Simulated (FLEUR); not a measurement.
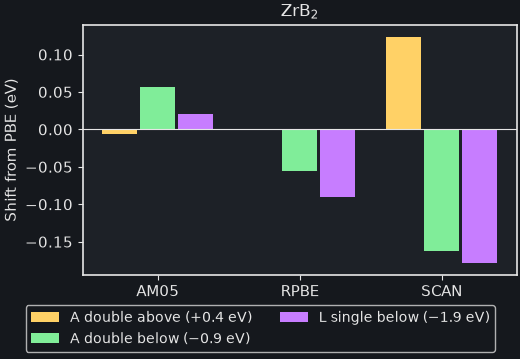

Levels near the Fermi level of AlB2-type ZrB2, space group P6/mmm, 3 atoms in the cell (a = 3.170 Å, c = 3.533 Å (hexagonal axes)), a metal, by four methods on one cell, as shifts from PBE. Each level is counted from the Fermi level of its run and named by k point, degeneracy (spin aside) and side; the legend gives its PBE energy.

### Which method departs most from PBE, and how?

SCAN: it moves A double above by +0.12 eV, A double below by −0.16 eV and L single below by −0.18 eV.

| method | A double above (eV) | A double below (eV) | L single below (eV) |
| --- | --- | --- | --- |
| AM05 | 0.41 | −0.82 | −1.90 |
| PBE | 0.42 | −0.88 | −1.92 |
| RPBE | 0.42 | −0.93 | −2.01 |
| SCAN | 0.54 | −1.04 | −2.10 |

Settings. AM05: all-electron, 10×10×8 k mesh, Fermi-Dirac smearing of 0.05 eV (FLEUR MaX-R8.1 (later development tree)). PBE: all-electron, 10×10×8 k mesh, Fermi-Dirac smearing of 0.05 eV (FLEUR). RPBE: all-electron, 10×10×8 k mesh, Fermi-Dirac smearing of 0.05 eV (FLEUR MaX-R8.1 (later development tree)). SCAN: all-electron, 10×10×8 k mesh, Fermi-Dirac smearing of 0.05 eV (FLEUR). No run carries moments or holds spin-orbit coupling.

SCAN: the meta-GGA is that of a development version, with a GGA for the radial functions and cores and without core tails. The Fermi levels are those of this mesh and smearing.

Wall times with 3 atoms in the input: AM05 band structure, 47 s; RPBE band structure, 48 s; SCAN band structure, 75 s; PBE single point, 96 s. They ran on one thread of Arm Neoverse V1 or Arm Neoverse V2. Launch command of the longest: `inpgen -f crystal.txt -profile fastHighL; fleur_MPI`. The times give a sense of scale, and aren't a controlled comparison. The hosts were shared, so the times are rough.
